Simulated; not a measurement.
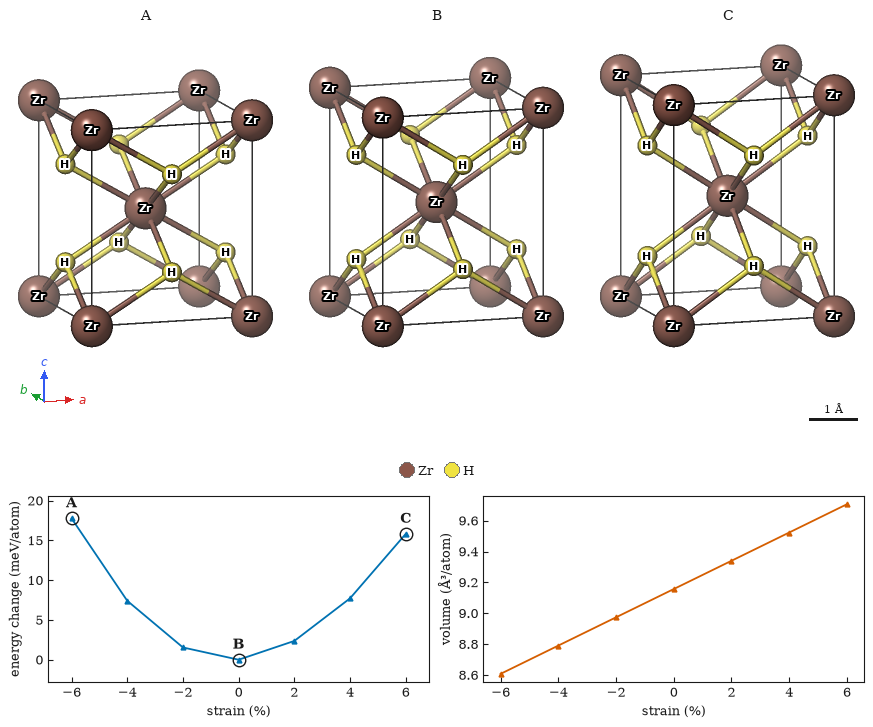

Members of a series of calculations on crystalline ZrH$_{2}$ (set up in I4/mmm), marked on the first curve. Style: ball-and-stick. Shown: the cell of the calculation, slightly off an axis.

Method: DFT r2SCAN, scalar-relativistic, plane waves, PAW. Settings: plane-wave cutoff 500 eV; k-point mesh 10 × 10 × 8; occupations gaussian; smearing width 0.1 eV; no spin polarisation.

**Describe the series.**

Strain along c alone, the other axes held, atoms relaxed. A (strain −6.0 %): energy change 17.8 meV/atom, volume 8.61 Å³ per atom. B (strain 0.0 %): energy change 0.0 meV/atom, volume 9.16 Å³ per atom. C (strain 6.0 %): energy change 15.8 meV/atom, volume 9.71 Å³ per atom. The rest compares A with C. Cell: a = b unchanged at 3.522 Å, c 4.164 → 4.696 Å (+12.8 %). Volume +12.8 %. Some distances before and after: H–Zr 2.046 → 2.116 Å.

Time and hardware: 6 of the runs behind this (r2SCAN single point; inputs of 6 atoms) took 14 to 15 s of wall time each (median 15 s), on one thread (processor not recorded). The program was a development build.
